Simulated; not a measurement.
# Y: 7 runs along one coordinate

System: Y (C2/c, 2 atoms in the cell).
Method: DFT PBEsol, scalar-relativistic, plane waves, PAW, no spin polarisation.

The 7 runs differ only in the geometry, by a strain of the cell at fixed fractional positions. Against run 4, the strain is εxz = η. The structure derives from an entry of the Crystallography Open Database.

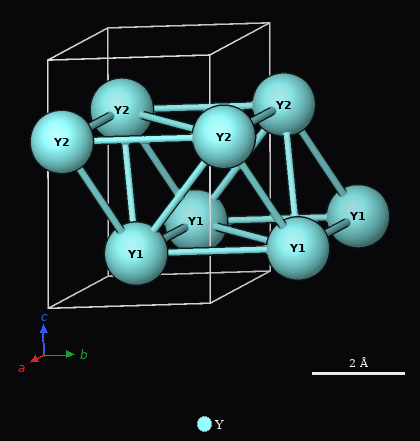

Figure 1. The structure of run 4 (ball-and-stick view of the cell of the calculation, repeated 2 × 2 × 1, seen slightly off an axis; atoms are numbered from 1 in the order of the input).

### Input of run 4
```yaml
crystal:
  lattice:
    - [3.5975166209, 0.0, 0.0089937916]
    - [-1.7987583104, 3.1155407842, -0.0044968958]
    - [0.0139644003, 0.0, 5.5857601125]
  atoms:
    - { symbol: "Y", position: [0.3333333333, 0.6666666667, 0.25] }
    - { symbol: "Y", position: [0.6666666667, 0.3333333333, 0.75] }
basis:
  ecutwfc: 420
kpoints:
  mp_grid: { grid: [18, 18, 12] }
hamiltonian:
  xc: pbesol
scf:
  occupations: { method: gaussian, width: 0.15 }
output:
  forces: true
  stress: true
  eigenvalues: true
```

Command:
```bash
dft run input.yaml --threads 1 --pin off --max-ram 2560MiB --backend cpu --events-out ev --progress --plain --runs-dir out
```

Lattice vectors (Å) and fractional positions of run 4:
```
   3.597517    0.000000    0.008994
  -1.798758    3.115541   -0.004497
   0.013964    0.000000    5.585760
Y   0.333333  0.666667  0.250000
Y   0.666667  0.333333  0.750000
```

Run 6 differs from it as follows:
```diff
-    - [3.5975166209, 0.0, 0.0089937916]
-    - [-1.7987583104, 3.1155407842, -0.0044968958]
-    - [0.0139644003, 0.0, 5.5857601125]
+    - [3.5975166209, 0.0, 0.0224844789]
+    - [-1.7987583104, 3.1155407842, -0.0112422394]
+    - [0.0349110007, 0.0, 5.5857601125]
```

### Results, with one run withheld

| run | strain parameter η (%) | free energy per atom, from the lowest run given (meV) | pressure (GPa) |
| --- | --- | --- | --- |
| 1 | −1.2500 | 1.00 | 0.05 |
| 2 | −0.7500 | 0.24 | 0.05 |
| 3 | −0.1250 | 0.00 | 0.05 |
| 4 | 0.0000 | 0.05 | 0.05 |
| 5 | 0.1250 | 0.13 | 0.05 |
| 6 | 0.3750 | ? | ? |
| 7 | 0.5000 | 0.56 | 0.05 |

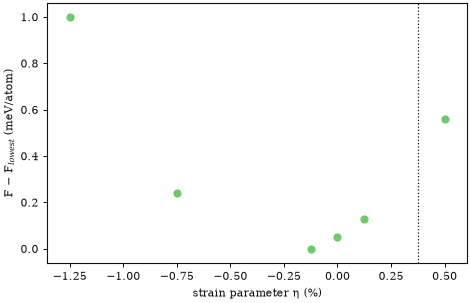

Figure 2. Free energy per atom of the runs given; the dotted line marks run 6.

Fit the runs given and predict run 6.

A cubic polynomial in the coordinate, fitted to the 6 runs given, misses them by under 0.01 meV per atom. With x = η + 0.2500, it reads F = −0.014408 + 0.0003303 x + 1.0185 x² + 0.003614 x³ (meV per atom). At run 6 it gives 0.38 meV per atom, and the run itself gives 0.38. The fit has its minimum at η = −0.2502 %.

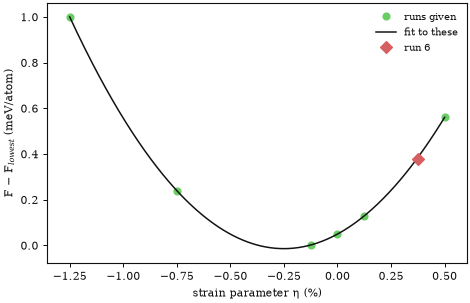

Figure 3. The fit and the withheld run.

### Output, shortened to warnings, some set-up lines, iterations and results (run 6)
```
Basis set: ecut = 420 eV, 1209 PW (Γ), exchange–correlation on 50×50×80 points (8 copies of the dense FFT grid, shifted against one another)
Symmetry: 4 space group operations
k-points: 1037 of 3888
Initial density: superposition of atomic densities (neutral atoms: chi_scale 0, normalization atom), corrected by the library's trained network
[...]
SCF iter   1: F=—  HF=-7590.164841 eV  |F-HF|=—  |Δ(HF+E_count)|=         —  Δρ=2.39e-3  dr2=2.66e-3  ethr=1.77e-3  ⟨swp⟩=4.4  Hψ=67249  notcnv=0
SCF iter   2: F=—  HF=-7590.164392 eV  |F-HF|=—  |Δ(HF+E_count)|=   4.49e-4  Δρ=1.31e-3  dr2=8.44e-4  ethr=1.21e-5  ⟨swp⟩=2.2  Hψ=33333  notcnv=0
SCF iter   3: F=—  HF=-7590.164282 eV  |F-HF|=—  |Δ(HF+E_count)|=   1.10e-4  Δρ=2.23e-4  dr2=5.25e-5  ethr=3.83e-6  ⟨swp⟩=1.9  Hψ=17711  notcnv=0
SCF iter   4: F=—  HF=-7590.164265 eV  |F-HF|=—  |Δ(HF+E_count)|=   1.72e-5  Δρ=8.20e-5  dr2=4.16e-6  ethr=2.39e-7  ⟨swp⟩=2.5  Hψ=22944  notcnv=0
SCF iter   5: F=-7590.164264 eV  HF=-7590.164264 eV  |F-HF|=4.29e-8  |Δ(HF+E_count)|=   1.18e-6  Δρ=1.36e-5  dr2=9.61e-8  ethr=1.89e-8  ⟨swp⟩=2.0  Hψ=26643  notcnv=0
SCF iter   6: F=-7590.164264 eV  HF=-7590.164264 eV  |F-HF|=1.74e-9  |Δ(HF+E_count)|=   1.67e-8  Δρ=2.88e-6  dr2=3.83e-9  ethr=4.37e-10  ⟨swp⟩=2.1  Hψ=57273  notcnv=0
SCF 1 converged in 6 iterations: F = -7590.164264 eV  dr2 = 3.83e-9
SCF converged after 6 iterations
Free energy (F): -7590.164264 eV
Harris-Foulkes:  -7590.164264 eV  (|F-HF|=1.74e-9)
Internal energy: -7590.121115 eV  (E = F + TS)
E sigma→0 (E₀):  -7590.142689 eV
Entropy (-TS):   -0.043149 eV (-21.575 meV/atom)
Fermi energy:    9.764563 eV
--- Per-component energies (eV) ---
  E_band       = -231.253055
  E_kinetic    = 610.211589
  E_local      = -1196.436879  (includes V_loc(G=0)·N_el)
  E_nonlocal   = 103.748097
  E_hartree    = 378.270336
  E_xc         = -343.064525
  E_vxc        = -395.858693  (∫ρ·V_xc dr)
  E_paw        = -5546.987772  (= ΣΔE_a)
  E_vpaw       = -109.456090  (= ΣTr[D̂ρ^β])
  E_aug_tail   = 0.000005  (compensation charges beyond the density's cutoff)
  E_ewald      = -1596.159510
  E_core_change = 0.297546  (= ΣΔE_core)
  E_smearing   = -0.043149  (= −TS)
  E_closure    = 0.000000  (closes the sum)
  Σ components = -7590.164264   (vs F -7590.164264, Δ=0.00e0)
--- Forces (eV/Å), atoms counted from 1 ---
  atom   1  Y      0.00000000     0.00099607     0.00000000
  atom   2  Y     -0.00000000    -0.00099607    -0.00000000
  max |Σ_I F_I| component: 0.00e0 eV/Å
--- Stress (GPa, compression-positive) ---
        0.018988       0.000000      -0.324931
        0.000000       0.019861       0.000000
       -0.324931       0.000000       0.102340
  P = ⅓ Tr σ = 0.0471 GPa (0.471 kbar)
```

Cost: 7 timed runs behind this (PBEsol single point; inputs of 2 atoms) needed 32 to 33 s of wall time each (median 32 s), on one thread of Arm Neoverse V2. The hosts were shared, and the program was a development build.
